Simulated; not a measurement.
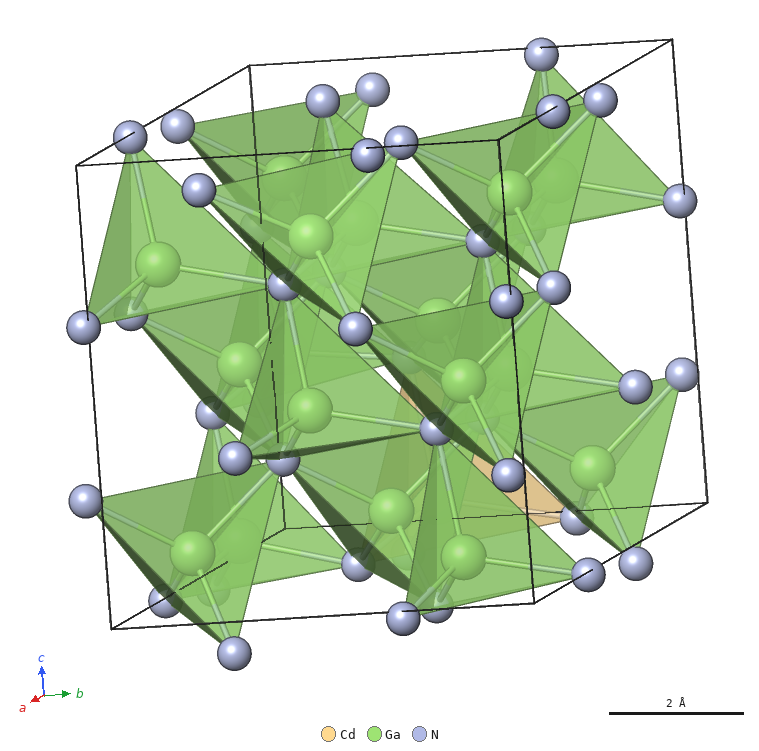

The image is a polyhedral drawing of a crystal, viewed slightly off an axis. Atoms at the boundary of the simulation cell (the box) are drawn once for each face, edge or corner they touch. A few atoms beyond the faces are included. Cell: a = 7.568 Å, b = 7.568 Å, c = 7.568 Å, α = 78.22°, β = 78.22°, γ = 78.22°.

What structure is drawn here?

The solid is CdGa17N18. Symmetry: R3m (No. 160), rhombohedral (trigonal R) lattice. Atoms per cell: 36 (1 Cd, 17 Ga, 18 N). The polyhedra are CdN4 tetrahedra and GaN4 tetrahedra; they share corners. The neighbours of Cd are four N in a tetrahedral arrangement at about 2.2 Å. The neighbours of Ga are four N in a tetrahedral arrangement at about 1.9 to 2.0 Å. Numbers of contacts at bonding distance: N 4. The bonds build a three-dimensional framework.

The structure was taken from a structure listed in the Materials Project, repeated into a supercell with a point defect put in. The atoms were relaxed in a fixed cell with DFT PBEsol, scalar-relativistic, plane waves, PAW.

The PBEsol relaxation behind this (36 atoms in its input) took 21 s on 8 threads of Arm Neoverse V1, with a peak memory of 1.2 GiB. Command: `dft run input.yaml --threads 8 --pin off --max-ram 16384MiB --backend cpu --events-out ev --progress --plain --runs-dir out`. The host was shared, and the program was a development build.
